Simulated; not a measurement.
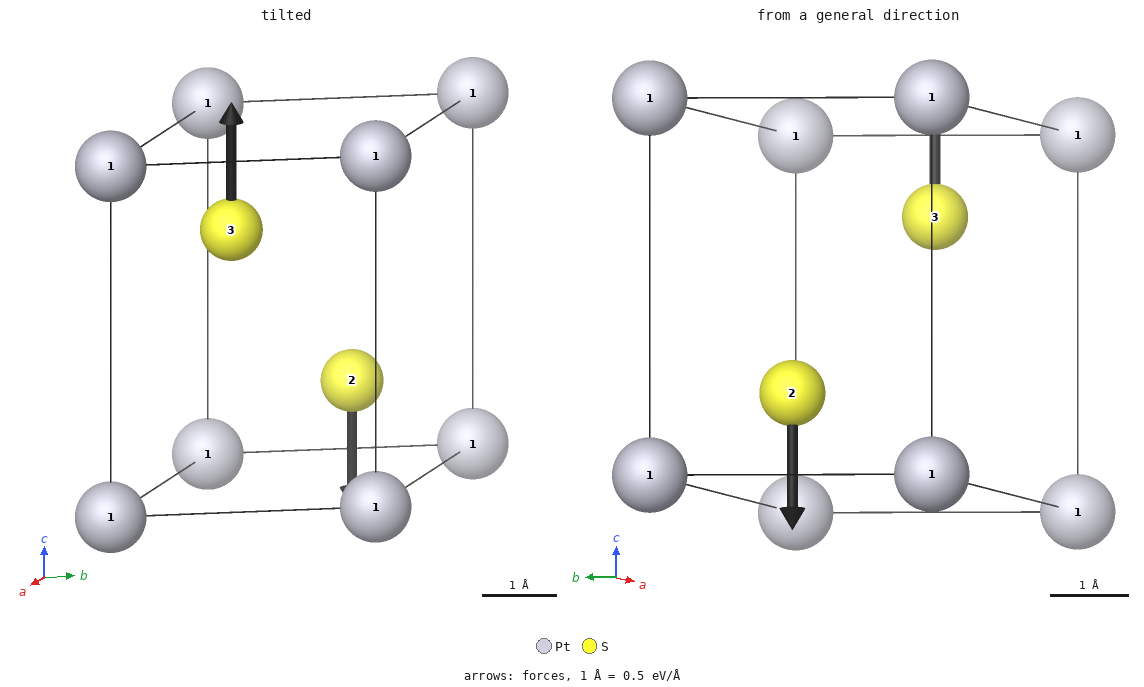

We look at a spheres-only model of the crystal slightly off an axis and from a general direction. The frame is the simulation cell; atoms at its boundary are shown with their periodic copies. The arrows are the computed forces on the atoms.

System: PtS₂. Method used: DFT PBEsol, scalar-relativistic, plane waves, PAW. It ran with a basis cut at 420 eV, k-points on a 12×12×8 grid, Gaussian smearing of 0.05 eV, no spin polarisation.

Would an optimiser stop at this geometry?

Answer. No. The atoms still feel forces of up to about 0.7 eV/Å, far above a usual threshold of 0.01 to 0.03 eV/Å.

Which atom has the biggest force on it?

Answer. S2 and S3, about 0.7 eV/Å.

Starting structure: a structure as deposited in the Crystallography Open Database. The cell was then strained or its atoms displaced on purpose. It was run through an electronic-structure code as a DFT input.

The PBEsol single point behind this (3 atoms in its input) needed 7.7 s on one thread of Arm Neoverse V1, with a peak memory of 0.38 GiB. The host was shared, so the time is rough. The program was a development build.
